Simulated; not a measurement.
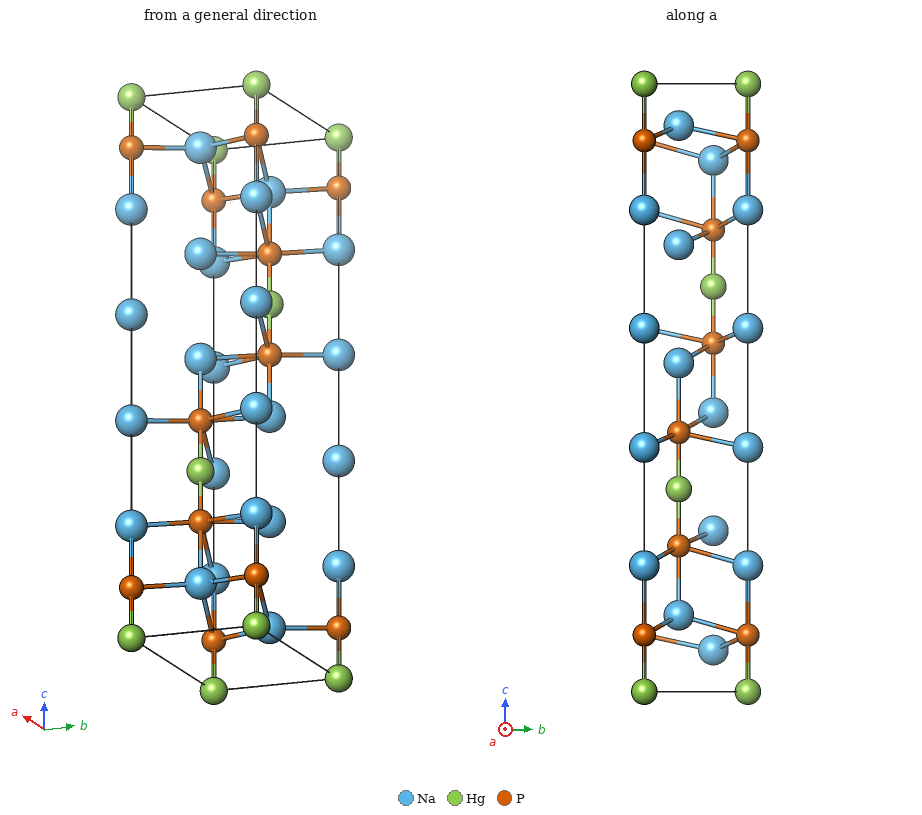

This ball-and-stick model is shown from a general direction and along the a axis. The parallelepiped is the conventional unit cell.

Cell dimensions are a = 5.075 Å, b = 5.075 Å, c = 25.787 Å, α = 90.00°, β = 90.00°, γ = 120.00°.

Bonds shown: Hg–P up to 3.03 Å, Na–P up to 3.55 Å (cut-off distances).

Q: Which compound is drawn?

A: Na4HgP2. The cell holds 12 Na, 3 Hg, 6 P, counting shared atoms by their share.

Q: Which atoms are bonded to Hg?

A: Each Hg has two P in a linear arrangement at about 2.4 Å.

Q: In how many dimensions do the bonds extend?

A: With all bonds counted the structure is a three-dimensional framework. Leaving out the bonds to Na, what remains is separate HgP2 groups.

The structure is a structure as deposited in the Crystallography Open Database, scaled to 104.1 % of the listed volume; no relaxation was done. It went into a calculation with the program.

The run behind this (7 atoms in its input) needed 69 s on one thread (processor not recorded). The program was a development build.
